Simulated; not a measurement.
## A series of single points on AlP

System: AlP (I-4m2, 2 atoms in the cell).
Method: DFT PBE, scalar-relativistic, plane waves, PAW, no spin polarisation.

The 5 runs differ only in the geometry, by a strain of the cell at fixed fractional positions. Against run 3, the strain is εxx = η and εyy = η. The structure derives from an entry of the Crystallography Open Database.

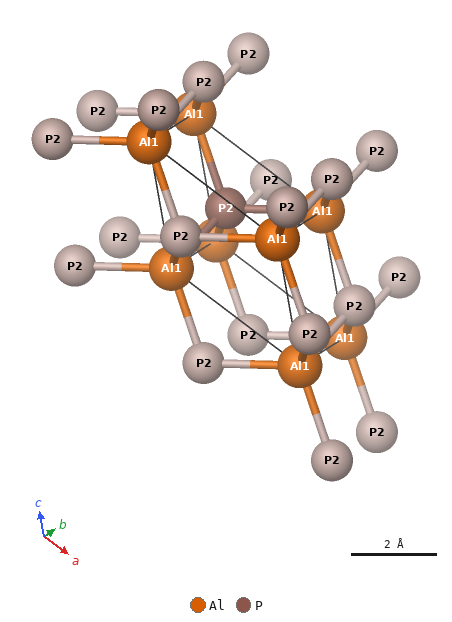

Figure 1. The structure of run 3 (ball-and-stick view of the reduced cell, seen slightly off an axis; neighbours outside the cell are drawn fainter; atoms are numbered from 1 in the order of the input).

**Input of run 3**
```yaml
crystal:
  lattice:
    - [0.0, 2.7255, 2.7936375]
    - [2.7255, 0.0, 2.7936375]
    - [2.7255, 2.7255, 0.0]
  atoms:
    - { symbol: Al, position: [0.0, 0.0, 0.0] }
    - { symbol: P, position: [0.75, 0.75, 0.75] }
basis:
  ecutwfc: 420
kpoints:
  mp_grid: { grid: [8, 8, 8] }
hamiltonian:
  xc: pbe
scf:
  occupations: { method: gaussian, width: 0.05 }
output:
  forces: true
  stress: true
  eigenvalues: true
```

Lattice vectors (Å) and fractional positions of run 3:
```
   0.000000    2.725500    2.793637
   2.725500    0.000000    2.793637
   2.725500    2.725500    0.000000
Al  0.000000  0.000000  0.000000
P   0.750000  0.750000  0.750000
```

Run 2 differs from it as follows:
```diff
-    - [0.0, 2.7255, 2.7936375]
-    - [2.7255, 0.0, 2.7936375]
-    - [2.7255, 2.7255, 0.0]
+    - [0.0, 2.6573625, 2.7936375]
+    - [2.6573625, 0.0, 2.7936375]
+    - [2.6573625, 2.6573625, 0.0]
```

**Results, with one run withheld**

| run | strain parameter η (%) | free energy per atom, from the lowest run given (meV) | pressure (GPa) | gap on the mesh (eV) |
| --- | --- | --- | --- | --- |
| 1 | −5.0000 | 81.95 | 10.99 | 1.13 |
| 2 | −2.5000 | ? | ? | ? |
| 3 | 0.0000 | 0.00 | 0.51 | 1.54 |
| 4 | 2.5000 | 7.69 | −3.25 | 1.71 |
| 5 | 5.0000 | 41.73 | −6.23 | 1.65 |

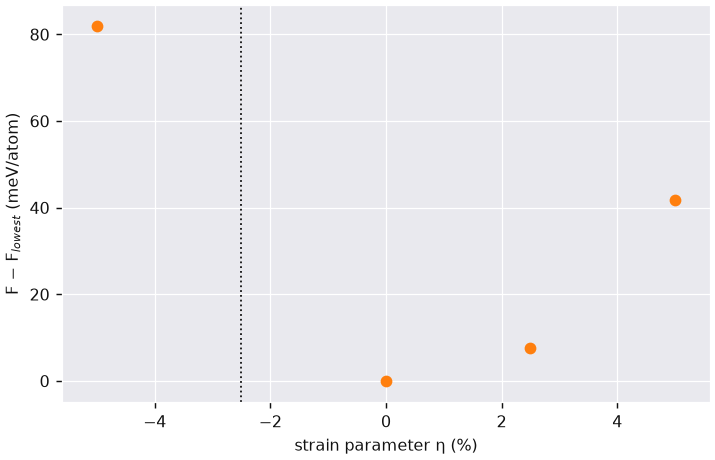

Figure 2. Free energy per atom of the runs given; the dotted line marks run 2.

Estimate the energy of run 2 from the others.

A quadratic polynomial in the coordinate, fitted to the 4 runs given, misses them by at most 1.33 meV per atom. With x = η − 0.6250, it reads F = −0.52185 − 0.90507 x + 2.4404 x² (meV per atom). At run 2 it gives 26.14 meV per atom, and the run itself gives 23.11. The fit has its minimum at η = 0.8104 %. So low a polynomial doesn't follow these energies more closely. The gap on the mesh lies between 1.13 eV (run 1) and 1.71 eV (run 4); run 2 has 1.34 eV. These are gaps of this functional on this mesh, which can miss the band edges; they aren't the measured gap.

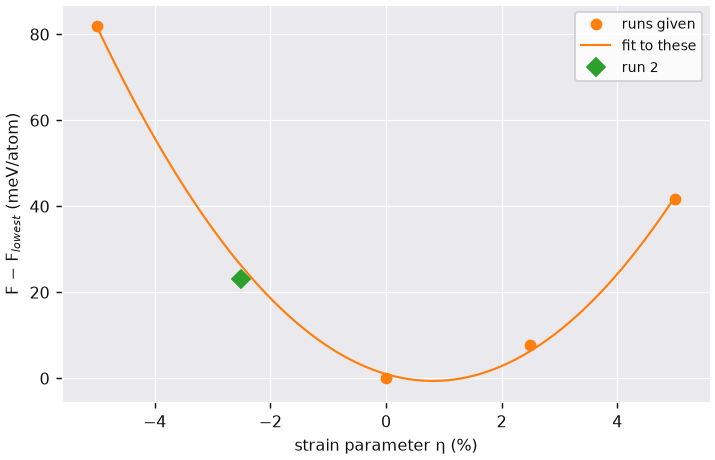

Figure 3. The fit and the withheld run.

**Output, shortened to warnings, some set-up lines, iterations and results (run 2)**
```
Basis set: ecut = 420 eV, 781 PW (Γ), exchange–correlation on 54×54×54 points (8 copies of the dense FFT grid, shifted against one another)
Symmetry: 8 space group operations
k-points: 59 of 512 (time reversal used)
Initial density: superposition of atomic densities (neutral atoms: chi_scale 0, normalization atom), corrected by the library's trained network
[...]
SCF iter   1: F=—  HF=-1294.393128 eV  |F-HF|=—  |Δ(HF+E_count)|=         —  Δρ=1.10e-3  dr2=7.26e-4  ethr=1.77e-3  ⟨swp⟩=6.2  Hψ=4386  notcnv=0
SCF iter   2: F=—  HF=-1294.393075 eV  |F-HF|=—  |Δ(HF+E_count)|=   5.27e-5  Δρ=3.48e-4  dr2=3.27e-5  ethr=9.07e-6  ⟨swp⟩=2.1  Hψ=1248  notcnv=0
SCF iter   3: F=—  HF=-1294.393143 eV  |F-HF|=—  |Δ(HF+E_count)|=   6.83e-5  Δρ=1.39e-4  dr2=4.12e-6  ethr=4.09e-7  ⟨swp⟩=2.4  Hψ=700  notcnv=0
SCF iter   4: F=—  HF=-1294.393152 eV  |F-HF|=—  |Δ(HF+E_count)|=   8.32e-6  Δρ=2.97e-5  dr2=5.80e-7  ethr=5.16e-8  ⟨swp⟩=2.1  Hψ=708  notcnv=0
SCF iter   5: F=-1294.393152 eV  HF=-1294.393152 eV  |F-HF|=2.00e-9  |Δ(HF+E_count)|=   2.20e-7  Δρ=4.05e-6  dr2=7.63e-9  ethr=7.25e-9  ⟨swp⟩=2.9  Hψ=721  notcnv=0
SCF iter   6: F=-1294.393152 eV  HF=-1294.393152 eV  |F-HF|=6.42e-10  |Δ(HF+E_count)|=  7.18e-10  Δρ=1.38e-6  dr2=1.06e-9  ethr=9.53e-11  ⟨swp⟩=3.9  Hψ=2778  notcnv=0
SCF 1 converged in 6 iterations: F = -1294.393152 eV  dr2 = 1.06e-9
SCF converged after 6 iterations
Free energy (F): -1294.393152 eV
Harris-Foulkes:  -1294.393152 eV  (|F-HF|=6.42e-10)
Internal energy: -1294.393152 eV  (E = F + TS)
E sigma→0 (E₀):  -1294.393152 eV
Fermi energy:    6.112574 eV
--- Per-component energies (eV) ---
  E_band       = 6.704247
  E_kinetic    = 94.928954
  E_local      = -79.773824  (includes V_loc(G=0)·N_el)
  E_nonlocal   = 44.953869
  E_hartree    = 24.366161
  E_xc         = -102.006426
  E_vxc        = -90.664291  (∫ρ·V_xc dr)
  E_paw        = -1037.042907  (= ΣΔE_a)
  E_vpaw       = -11.472619  (= ΣTr[D̂ρ^β])
  E_aug_tail   = 0.000001  (compensation charges beyond the density's cutoff)
  E_ewald      = -239.818980
  E_smearing   = -0.000000  (= −TS)
  E_closure    = 0.000000  (closes the sum)
  Σ components = -1294.393152   (vs F -1294.393152, Δ=0.00e0)
--- Forces (eV/Å), atoms counted from 1 ---
  atom   1  Al    -0.00000000     0.00000000     0.00000000
  atom   2  P      0.00000000     0.00000000     0.00000000
  max |Σ_I F_I| component: 2.78e-17 eV/Å
--- Stress (GPa, compression-positive) ---
        6.351554      -0.000000      -0.000000
        0.000000       6.351554       0.000000
       -0.000000       0.000000       2.903597
  P = ⅓ Tr σ = 5.2022 GPa (52.022 kbar)
```

Timing: 5 timed runs behind this (PBE single point; inputs of 2 atoms) needed 0.83 to 1.6 s of wall time each (median 1.4 s), on one thread (processor not recorded). The program was a development build.
